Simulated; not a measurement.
# Geometry relaxation, with input and output: AlNi (part 1 of 3)

System: AlNi (interface cell, 20 atoms in the cell).
Method: DFT PBE, scalar-relativistic, plane waves, PAW, no spin polarisation.

The structure derives from an entry of the Crystallography Open Database. It belongs to a series of runs on one base structure; here: symmetric tilt boundary Sigma 5 (2 1 0), mirror between planes, shift [0.5, 0.5]. Figures and captions count atoms from 1; the log counts them from 0 in places.

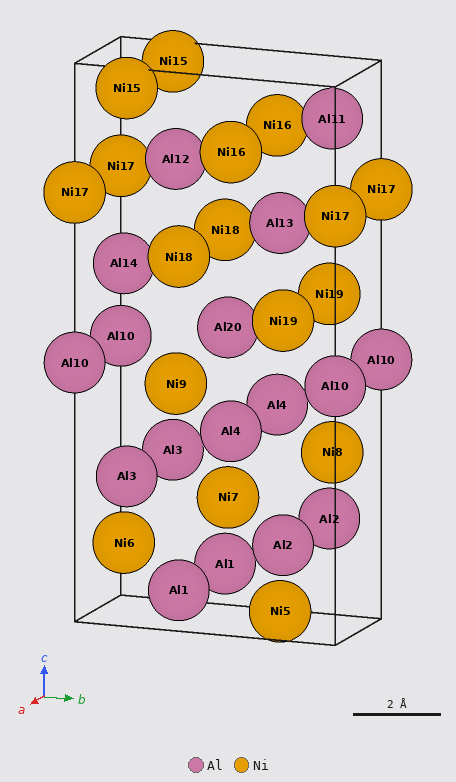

*The structure as given in the input (spheres-only view of the cell of the calculation, seen slightly off an axis; atoms are numbered from 1 in the order of the input). An atom can appear more than once, as a periodic image.*

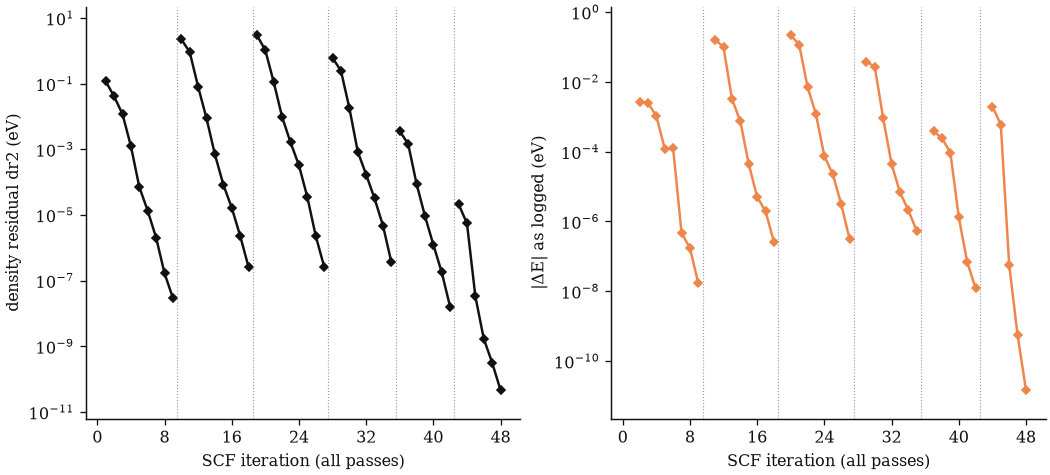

*Convergence of the self-consistent field: density residual dr2 and size of the energy change against the SCF iteration. The dotted lines part the SCF passes of the relaxation: geometry steps, rejected trials and re-solves on a re-selected basis.*

The 6 passes take 6 to 9 iterations each, 48 in all.

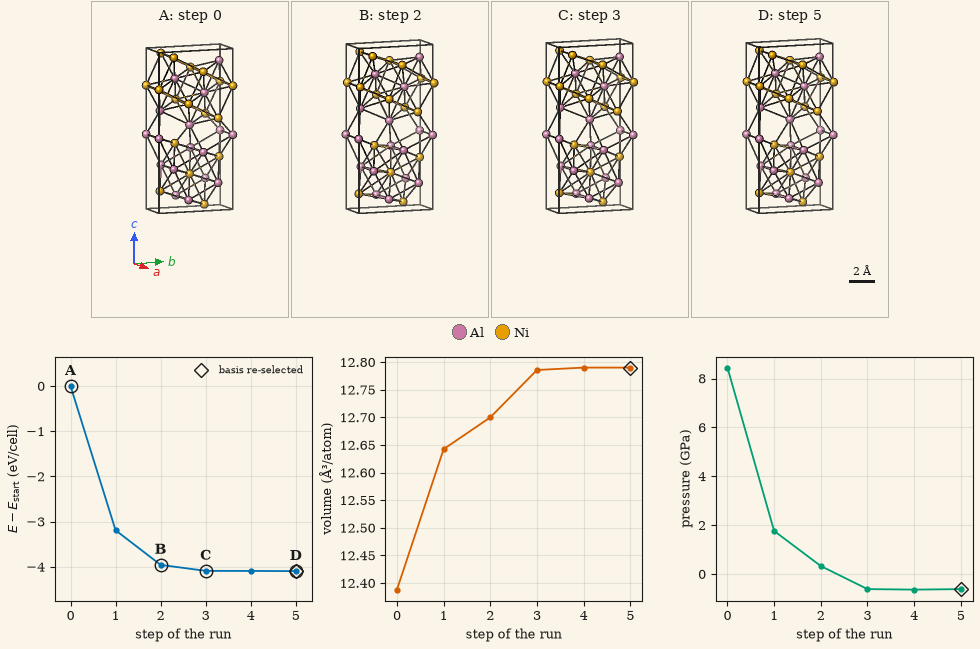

*Frames of the relaxation (ball-and-stick view of the cell of the calculation, seen slightly off an axis) above the curves, on which the letters mark them (the first geometry is step 0 here and step 1 in the log).*

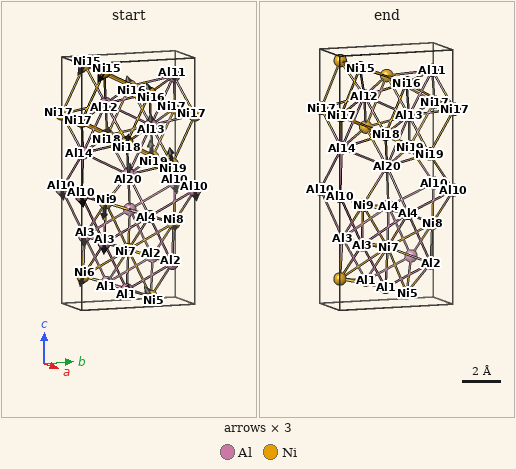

*Before (left) and after (right) the relaxation, at one scale (ball-and-stick view of the cell of the calculation, seen slightly off an axis). The black arrows give the displacements (without the part carried along by the change of the cell), magnified 3 times.*

The largest moves relative to the cell, 0.32 Å, are those of Ni9 and Ni19. By element the largest moves are Ni 0.32 Å, Al 0.22 Å. The volume changes by +3.2 %, with a stays at 2.893 Å, b stays at 6.469 Å, c 13.238 → 13.668 Å (+3.2 %). Among the contacts that change: Al10–Ni19 1.939 → 2.448 Å, Al1–Ni15 1.939 → 2.306 Å, Ni16–Ni17 2.893 → 3.141 Å, Al10–Al14 2.623 → 2.850 Å. After 4 geometry steps the energy has fallen by 4.090 eV per cell of the calculation. Largest force component: 4.9 eV/Å at the start, 0.0083 eV/Å at the end. The pressure goes from 8.45 to −0.61 GPa. A last SCF at the same geometry on a re-selected plane-wave basis shifts the energy by −3.9 meV per cell of the calculation. (Atoms are counted from 1 in the order of the input.)

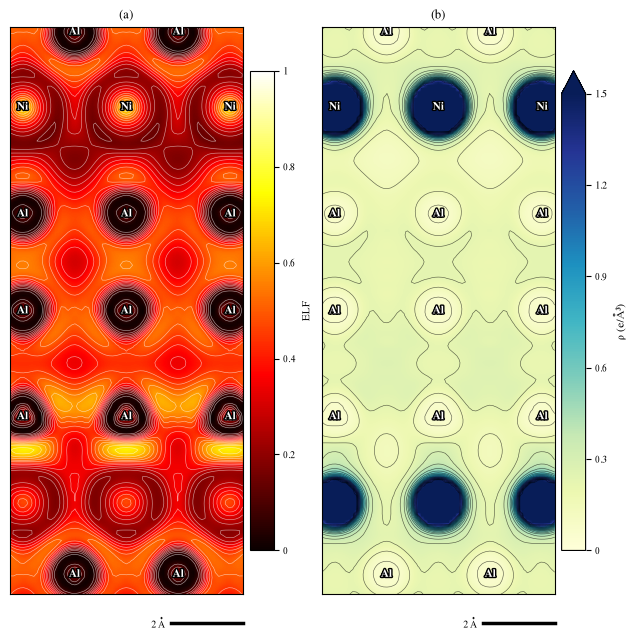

*(a) ELF; (b) valence pseudo-density on the (011̄) plane of the calculation cell.*

Al–Al (2.71 Å): ρ at the midpoint is about 0.23 e/Å³; the ELF is about 0.55 at the midpoint, as expected for nearly free electrons, as in a simple metal. Away from the nuclei the density in this plane falls to 0.11 e/Å³ at its lowest. The strong features right at Ni lie inside the PAW spheres (semicore, d or f shells) and say nothing about bonding. In a PAW calculation such maps are meaningful between the atoms, not at the nuclei.

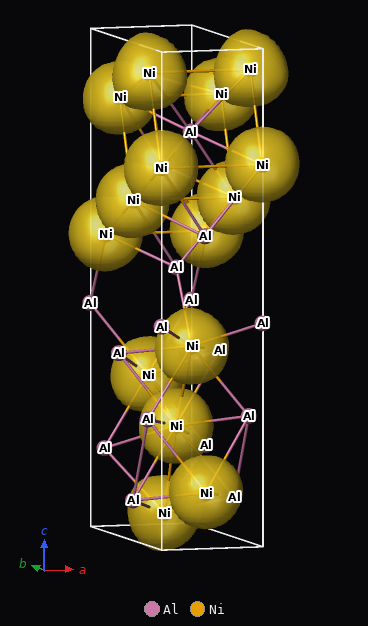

*Isosurface of the valence electron density at 0.4 e/Å³ (yellow), seen slightly off an axis. Sticks mark near contacts. The outline is the calculation cell.*

At this value the density breaks into separate islands; it holds about 75 % of the electrons treated as valence (semicore included). It is pinched off along the Al–Ni (2.31 Å), Ni–Ni (2.66 Å), Al–Al (2.71 Å) and Al–Ni (2.36 Å) contacts. On the grid the lowest density along these lines, outside the cores, is 0.33 e/Å³ (Al–Ni, 2.31 Å), 0.25 e/Å³ (Ni–Ni, 2.66 Å), 0.23 e/Å³ (Al–Al, 2.71 Å) and 0.3 e/Å³ (Al–Ni, 2.36 Å).

The input and output of the run follow.

### Input file
```yaml
crystal:
  lattice:
    - [2.8930835297, 0.0, 0.0]
    - [0.0, 6.4691314369, 0.0]
    - [0.0, 0.0, 13.2382628738]
  atoms:
    - { symbol: Al, position: [0.0, 0.4, 0.0733003812] }
    - { symbol: Al, position: [0.0, 0.8, 0.1710342229] }
    - { symbol: Al, position: [0.0, 0.2, 0.2687680645] }
    - { symbol: Al, position: [0.0, 0.6, 0.3665019062] }
    - { symbol: Ni, position: [0.5, 0.7, 0.0244334604] }
    - { symbol: Ni, position: [0.5, 0.1, 0.1221673021] }
    - { symbol: Ni, position: [0.5, 0.5, 0.2199011437] }
    - { symbol: Ni, position: [0.5, 0.9, 0.3176349854] }
    - { symbol: Ni, position: [0.5, 0.3, 0.415368827] }
    - { symbol: Al, position: [0.0, 0.0, 0.4642357478] }
    - { symbol: Al, position: [0.5, 0.9, 0.915368827] }
    - { symbol: Al, position: [0.5, 0.3, 0.8176349854] }
    - { symbol: Al, position: [0.5, 0.7, 0.7199011437] }
    - { symbol: Al, position: [0.5, 0.1, 0.6221673021] }
    - { symbol: Ni, position: [0.0, 0.2, 0.9642357478] }
    - { symbol: Ni, position: [0.0, 0.6, 0.8665019062] }
    - { symbol: Ni, position: [0.0, 0.0, 0.7687680645] }
    - { symbol: Ni, position: [0.0, 0.4, 0.6710342229] }
    - { symbol: Ni, position: [0.0, 0.8, 0.5733003812] }
    - { symbol: Al, position: [0.5, 0.5, 0.5244334604] }
basis:
  ecutwfc: 420
kpoints:
  mp_grid: { grid: [12, 6, 3] }
hamiltonian:
  xc: pbe
scf:
  occupations: { method: gaussian, width: 0.1 }
output:
  forces: true
  stress: true
  eigenvalues: true
  populations: true
  write_density: true
  write_potential: true
  elf: true
  volumetric_format: npy
relax:
  adjacent_minimum: "off"
  f_tol: 0.02
  max_steps: 60
  cell: { fix: [a, b, alpha, beta, gamma], stress_tol: 0.1 }
```

Launch command:
```bash
dft run input.yaml --threads 4 --pin off --max-ram 11264MiB --backend cpu --events-out ev --progress --plain --runs-dir out
```

### What the program printed
```
Engine: dft, aarch64-unknown-linux-gnu
Pseudopotentials: kind: paw
Pseudopotential: Al, paw, valence charge 3, recommended cutoff 420 eV (normal), Al.paw
Pseudopotential: Ni, paw, valence charge 18, recommended cutoff 420 eV (normal), Ni.paw
Functional definition: PBE
  parameter kappa = 0.804
  parameter beta = 0.06672455060314922
  exchange = pbe_x(kappa = kappa, mu = beta*pi^2/3)
  correlation = pbe_c(beta = beta)
Crystal: 20 atoms, lattice volume = 247.764 Å³
Basis set: ecut = 420 eV, 4857 PW (Γ), exchange–correlation on 40×90×180 points (8 copies of the dense FFT grid, shifted against one another)
Bands: 126, of which v1, the nominal top of the filled ones, is band 105 counted from 1 (104 counted from 0)
Symmetry: 4 space group operations
Space group: Pmn21 (ITA 31), of the structure as read, at distance tolerance 6.3e-5 Å
k-points: 56 of 216 (time reversal used)
Non-local potential: Al, projectors of the file, l = 0: 2, l = 1: 2, l = 2: 1
Non-local potential: Ni, projectors of the file, l = 0: 3, l = 1: 2, l = 2: 3, l = 3: 1
PAW form: soft (Blöchl's): semilocal exchange-correlation on the pseudo side does not see the compensation charge
PAW one-centre angular grid: Al, 110 points (default); XC on 64 Gauss nodes
PAW one-centre angular grid: Ni, 590 points (default); XC on 64 Gauss nodes
Initial density: superposition of atomic densities (neutral atoms: chi_scale 0, normalization atom), corrected by the library's trained network
Initial wavefunctions: pseudopotential atomic-orbital guess
Functional: x = pbe(κ = 0.804, μ = 0.2195149727645171), c = pbe(β = 0.06672455060314922)
SCF iter   1: F=—  HF=-63778.176483 eV  |F-HF|=—  |Δ(HF+E_count)|=         —  Δρ=5.83e-3  dr2=1.18e-1  ethr=1.77e-3  ⟨swp⟩=6.5  Hψ=28073  notcnv=0  defer=196
preconditioner: auto → Kerker (q_TF=auto, 2.654 Å⁻¹)  [metal: Δε(μ)=0.007 eV  Ē_g=6.290 eV  σ=0.100 eV  W_gap=0.04  n_scr=80 (ndim 8)  ℏωp=26.9 eV  f_vac=0.000  D(μ)=8.56/eV (n_scr^D=64)]
SCF iter   2: F=—  HF=-63778.173791 eV  |F-HF|=—  |Δ(HF+E_count)|=   2.69e-3  Δρ=2.48e-3  dr2=4.10e-2  ethr=5.62e-5  ⟨swp⟩=1.9  Hψ=8477  notcnv=0  defer=241
SCF iter   3: F=—  HF=-63778.171259 eV  |F-HF|=—  |Δ(HF+E_count)|=   2.53e-3  Δρ=1.35e-3  dr2=1.18e-2  ethr=1.95e-5  ⟨swp⟩=1.1  Hψ=6312  notcnv=0  defer=241
SCF iter   4: F=—  HF=-63778.170214 eV  |F-HF|=—  |Δ(HF+E_count)|=   1.04e-3  Δρ=4.13e-4  dr2=1.25e-3  ethr=5.62e-6  ⟨swp⟩=1.3  Hψ=6651  notcnv=0  defer=241
SCF iter   5: F=—  HF=-63778.170093 eV  |F-HF|=—  |Δ(HF+E_count)|=   1.22e-4  Δρ=1.32e-4  dr2=7.13e-5  ethr=5.96e-7  ⟨swp⟩=2.3  Hψ=11017  notcnv=0  defer=241
SCF iter   6: F=—  HF=-63778.170217 eV  |F-HF|=—  |Δ(HF+E_count)|=   1.24e-4  Δρ=5.99e-5  dr2=1.34e-5  ethr=3.40e-8  ⟨swp⟩=2.2  Hψ=9390  notcnv=0  defer=241
SCF iter   7: F=—  HF=-63778.170216 eV  |F-HF|=—  |Δ(HF+E_count)|=   4.72e-7  Δρ=2.53e-5  dr2=2.04e-6  ethr=6.39e-9  ⟨swp⟩=2.3  Hψ=8663  notcnv=0  defer=241
SCF iter   8: F=—  HF=-63778.170216 eV  |F-HF|=—  |Δ(HF+E_count)|=   1.72e-7  Δρ=6.72e-6  dr2=1.68e-7  ethr=9.72e-10  ⟨swp⟩=2.4  Hψ=8977  notcnv=0  defer=241
SCF iter   9: F=-63778.170216 eV  HF=-63778.170216 eV  |F-HF|=2.83e-8  |Δ(HF+E_count)|=   1.67e-8  Δρ=2.40e-6  dr2=2.95e-8  ethr=4.76e-11  ⟨swp⟩=13.6  Hψ=52650  notcnv=0
SCF 1 converged in 9 iterations: F = -63778.170216 eV  dr2 = 2.95e-8
  greatest PAW one-centre occupation: 1.001 electrons in one spin orbital (limit 2), on the Ni atom at site 14 (counted from 0), in its partial waves of l = 1
relax step   1: F+E_penalty+E_count = -63778.17021615 eV  Δ(F+E_penalty+E_count) = +0.000e0 eV  max|allowed force component| = 4.950e0 eV/Å  Δτ_max = 0.0000 Å  P = +8.447 GPa  Ω = 247.764 Å³  fix = [a, b, alpha, beta, gamma]  reactions: a -1.748, b +10.639 GPa  (9 SCF iters, dr2 threshold 1.00e-7 eV, accepted)
Crystal: 20 atoms, lattice volume = 252.852 Å³
Basis set: ecut = 420 eV, 4925 PW (Γ), exchange–correlation on 40×90×180 points (8 copies of the dense FFT grid, shifted against one another)
Initial density: handed on by an earlier stage of this run
Initial wavefunctions: those handed on with the density
iter 1 solved again at ethr=1.08e-3 eV; its pass at ethr=3.10e-3 eV (dr2=2.27e0 eV) is discarded
SCF iter   1: F=—  HF=-63781.625703 eV  |F-HF|=—  |Δ(HF+E_count)|=         —  Δρ=1.89e-2  dr2=2.25e0  ethr=1.08e-3  ⟨swp⟩=2.7  Hψ=31155  notcnv=0
preconditioner: auto → Kerker (q_TF=auto, 2.645 Å⁻¹)  [metal: Δε(μ)=0.005 eV  Ē_g=6.199 eV  σ=0.100 eV  W_gap=0.03  n_scr=80 (ndim 8)  ℏωp=26.6 eV  f_vac=0.000  D(μ)=9.10/eV (n_scr^D=68)]
SCF iter   2: F=—  HF=-63781.463145 eV  |F-HF|=—  |Δ(HF+E_count)|=   1.63e-1  Δρ=9.28e-3  dr2=9.16e-1  ethr=1.07e-3  ⟨swp⟩=2.1  Hψ=8165  notcnv=0
SCF iter   3: F=—  HF=-63781.364480 eV  |F-HF|=—  |Δ(HF+E_count)|=   9.87e-2  Δρ=3.14e-3  dr2=8.07e-2  ethr=4.36e-4  ⟨swp⟩=2.7  Hψ=8388  notcnv=0  defer=1
SCF iter   4: F=—  HF=-63781.361271 eV  |F-HF|=—  |Δ(HF+E_count)|=   3.21e-3  Δρ=1.32e-3  dr2=8.74e-3  ethr=3.84e-5  ⟨swp⟩=1.3  Hψ=7249  notcnv=0  defer=2
SCF iter   5: F=—  HF=-63781.360523 eV  |F-HF|=—  |Δ(HF+E_count)|=   7.48e-4  Δρ=3.01e-4  dr2=6.98e-4  ethr=4.16e-6  ⟨swp⟩=1.2  Hψ=7442  notcnv=0  defer=2
SCF iter   6: F=—  HF=-63781.360480 eV  |F-HF|=—  |Δ(HF+E_count)|=   4.39e-5  Δρ=1.17e-4  dr2=8.41e-5  ethr=3.32e-7  ⟨swp⟩=2.3  Hψ=11362  notcnv=0  defer=2
SCF iter   7: F=—  HF=-63781.360475 eV  |F-HF|=—  |Δ(HF+E_count)|=   5.02e-6  Δρ=1.02e-4  dr2=1.67e-5  ethr=4.00e-8  ⟨swp⟩=2.1  Hψ=11040  notcnv=0  defer=2
SCF iter   8: F=—  HF=-63781.360473 eV  |F-HF|=—  |Δ(HF+E_count)|=   1.95e-6  Δρ=2.96e-5  dr2=2.34e-6  ethr=7.96e-9  ⟨swp⟩=2.0  Hψ=9826  notcnv=0  defer=2
SCF iter   9: F=-63781.360472 eV  HF=-63781.360472 eV  |F-HF|=2.25e-7  |Δ(HF+E_count)|=   2.57e-7  Δρ=7.60e-6  dr2=2.61e-7  ethr=9.52e-10  ⟨swp⟩=11.9  Hψ=56483  notcnv=0
SCF 2 converged in 9 iterations: F = -63781.360472 eV  dr2 = 2.61e-7
relax step   2: F+E_penalty+E_count = -63781.36047209 eV  Δ(F+E_penalty+E_count) = -3.190e0 eV  max|allowed force component| = 1.755e0 eV/Å  Δτ_max = 0.1334 Å  P = +1.765 GPa  Ω = 252.852 Å³  energy of the carried Pulay correction = -1.962e-3 eV  fix = [a, b, alpha, beta, gamma]  reactions: a -2.742, b +2.540 GPa  (9 SCF iters, dr2 threshold 2.00e-6 eV, accepted)
Crystal: 20 atoms, lattice volume = 254.002 Å³
Basis set: ecut = 420 eV, 4961 PW (Γ), exchange–correlation on 40×90×180 points (8 copies of the dense FFT grid, shifted against one another)
iter 1 solved again at ethr=1.43e-3 eV; its pass at ethr=3.10e-3 eV (dr2=3.00e0 eV) is discarded
```

Run time: a run of the PBE cell relaxation behind this (20 atoms in its input) took 8.9 min of wall time on 4 threads of Arm Neoverse V1, with a peak memory of 1.7 GiB. The host was shared, so the time is rough. The program was a development build.
